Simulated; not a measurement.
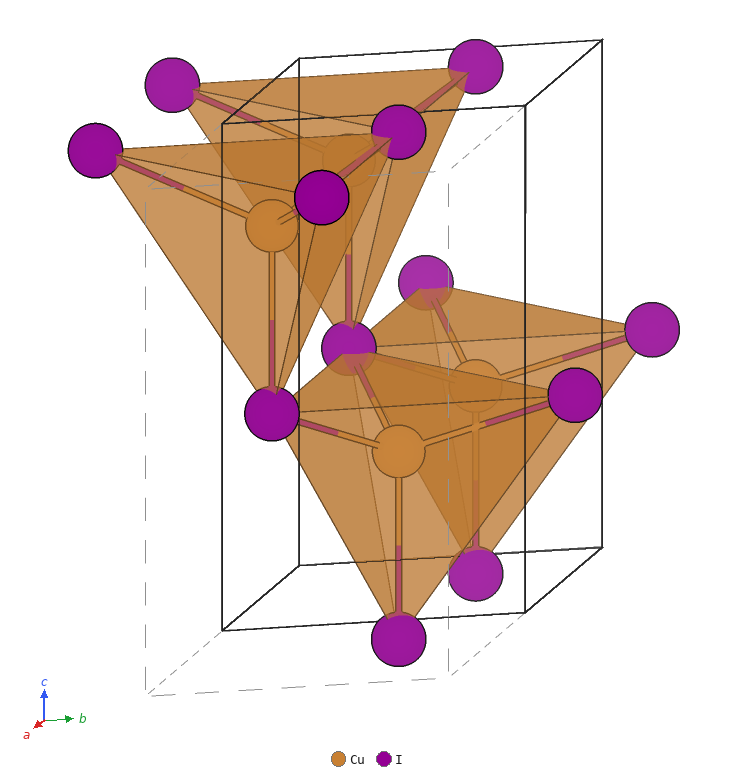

Shown here is a polyhedral view of the crystal, taken slightly off an axis. Solid lines give the conventional unit cell, repeated here 2×1×1 times. A few atoms beyond the faces are included.

The material is CuI. Space group: P6_3mc (No. 186). Lattice: primitive hexagonal. In terms of structure types, this is wurtzite. The cell comprises 2 formula units: 2 Cu, 2 I. The polyhedra are CuI4 tetrahedra; they share corners. Around each Cu lie four I in a tetrahedral arrangement. Each I atom has four Cu in a tetrahedral arrangement around it. The bonds build a three-dimensional framework.

The structure comes from a structure listed in the Materials Project. Earlier steps of the study may have refined or changed the cell and positions. The program was used for an electronic-structure calculation on it.

Run time: the run behind this (4 atoms in its input) took 87 s of wall time on one thread (processor not recorded). Command: `dft run input.yaml --threads 1 --pin off --max-ram 4096MiB --backend cpu --events-out ev --progress --plain --runs-dir out`. The program was a development build.
